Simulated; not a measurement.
# Ba$_{6}$ScTi$_{5}$O$_{18}$ (cell with a defect): what the fields show

```xyz
30
Lattice="3.9725 0.0000 -5.8308 -3.9725 0.0000 -5.8308 0.0000 8.6713 -2.9154" Properties=species:S:1:pos:R:3 pbc="T T T"
Ba    0.0253    5.7768   -5.8027
Ba    0.0154    2.8775   -2.8836
Ba   -0.0045    0.0111  -11.6337
Ba   -0.0253    5.7768  -11.6334
Ba   -0.0154    2.8775   -8.7144
Ba    0.0045    0.0111   -5.8029
Sc    1.9863    5.7671   -8.7077
Ti    1.9863    2.9484   -5.7351
Ti   -1.9863    8.6241  -11.5933
Ti   -1.9863    5.7866   -8.5780
Ti   -1.9863    2.8568   -5.7325
Ti    1.9863    0.0015   -8.6331
O     1.9863    7.2910   -7.2653
O     1.9863    4.2840   -4.4586
O    -1.9863    1.4349   -7.3896
O    -1.9863    7.2008   -7.3544
O    -1.9863    4.2584   -4.4961
O     1.9863    1.3815   -7.4090
O     1.9863    4.2686   -7.2737
O     1.9863    1.4999   -4.4881
O    -1.9863    7.3059  -10.2929
O    -1.9863    4.3782   -7.3547
O    -1.9863    1.4708   -4.4844
O     1.9863    7.2813  -10.3233
O    -0.0824    5.7866   -8.8411
O    -0.0093    2.8657   -5.9090
O    -0.0099    0.0260   -2.9927
O     0.0824    5.7866   -3.0104
O     0.0093    2.8657  -11.7397
O     0.0099    0.0260   -8.8235
```

Spin-polarised.

All numbers below come from DFT PBE, scalar-relativistic, plane waves, PAW.

In a PAW calculation such maps are meaningful between the atoms, not at the nuclei.

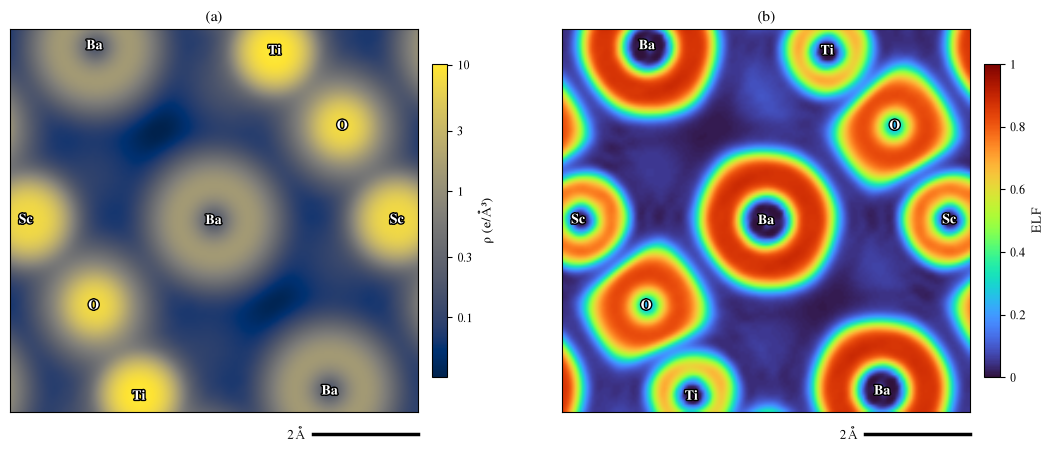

Figure 1. (a) valence electron density; (b) electron localisation function on the (001) plane of the calculation cell.

Describe what can be read from this map.

Answer. Atoms in the plane: Ba, Sc, Ti and O.
Sc–O (2.07 Å): ρ is about 0.53 e/Å³ halfway; the ELF peaks at about 0.85 in the valence shell of O, 0.6 Å from its nucleus, and drops to about 0.15 between the two atoms (no shared electron pair shows on this line).
Ba–O (2.79 Å): ρ is about 0.21 e/Å³ halfway; the ELF is about 0.15 at the midpoint (no localised pair shows between them).
Ti–O (1.92 Å): ρ at the midpoint is about 0.78 e/Å³; the ELF peaks at about 0.80 in the valence shell of O, 0.6 Å from its nucleus, and is about 0.20 at the midpoint (no localised pair shows between them).
Between the atoms the lowest density in this plane is 0.03 e/Å³.
The features right at Ba, Sc and Ti lie inside the PAW spheres, where the map follows smoothed inner orbitals and isn't to be read closely.

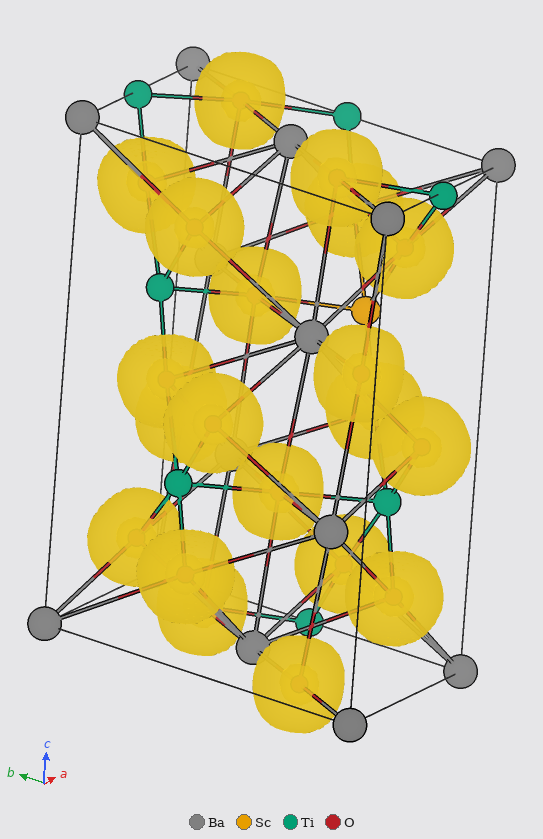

Figure 2. Isosurface of the ELF at 0.7 (yellow), seen at an oblique angle. Only the valence region is drawn (cores and ρ < 0.01 e/Å³ removed). Sticks mark near contacts.

Where are the electrons localised?

Answer. The ELF exceeds this value in 18 regions wrapped around O (the valence shell of each), counted in one cell of 30 atoms. Any copies at cell faces, edges or corners count once. Profiles from the grid: Ti–O (1.84 Å): the ELF peaks at about 0.80 in the valence shell of O, 0.6 Å from its nucleus, and is about 0.25 at the midpoint (no localised pair shows between them).

Does the calculation give a band gap?

Answer. It has no gap at the Fermi level in this calculation.

Timing: the PBE relaxation behind this (30 atoms in its input) needed 2.1 min of wall time on 8 threads of Arm Neoverse V1, with a peak memory of 2 GiB. Launch command: `dft run input.yaml --threads 8 --pin off --max-ram 16384MiB --backend cpu --events-out ev --progress --plain --runs-dir out`. The host was shared with other jobs. The program was a development build.
